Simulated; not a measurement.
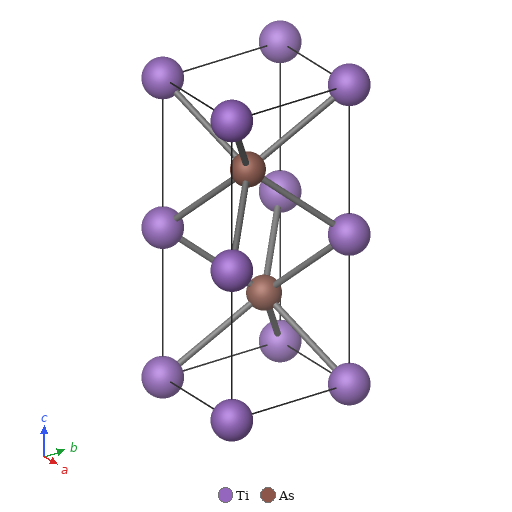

System: TiAs, space group P6_3/mmc (No. 194). The picture shows the conventional cell.

The given structure:
```
CELL_PARAMETERS angstrom
3.68019 0.00000 0.00000
-1.84009 3.18714 0.00000
0.00000 0.00000 6.02367
ATOMIC_POSITIONS crystal
Ti 0.00000 0.00000 0.50000
Ti 0.00000 0.00000 0.00000
As 0.66667 0.33333 0.75000
As 0.33333 0.66667 0.25000
```

Calculation: volume and cell lengths of one structure relaxed by several density functionals; plane waves with PAW datasets, Γ-centred k mesh. All runs: no spin polarisation.

| setting | value |
| --- | --- |
| occupations | Gaussian |
| smearing width | 0.1 eV |

The space group named is that of the starting cell.

What does the calculation give for the volume by functional? The cases: LDA; PBE+D3(BJ); PBE.

LDA gives 16.65 Å³/atom, PBE+D3(BJ) 17.00 Å³/atom and PBE 17.77 Å³/atom.

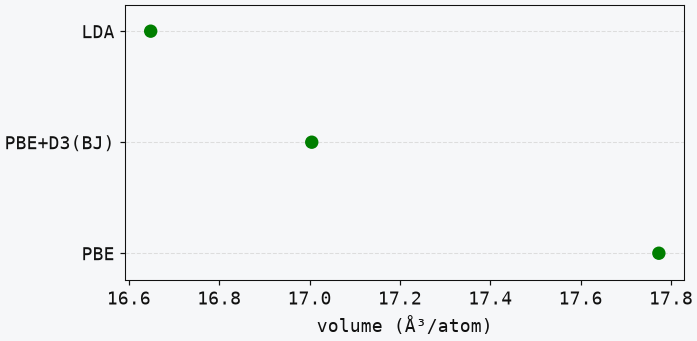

Wall time of the runs with 4 atoms in the input, where recorded: PBE cell relaxation, 88 s; PBE+D3(BJ) cell relaxation, 90 s; LDA cell relaxation, 1.9 min. They ran on one thread of Arm Neoverse V1. This isn't a like-for-like benchmark. The hosts were shared, and the program was a development build.
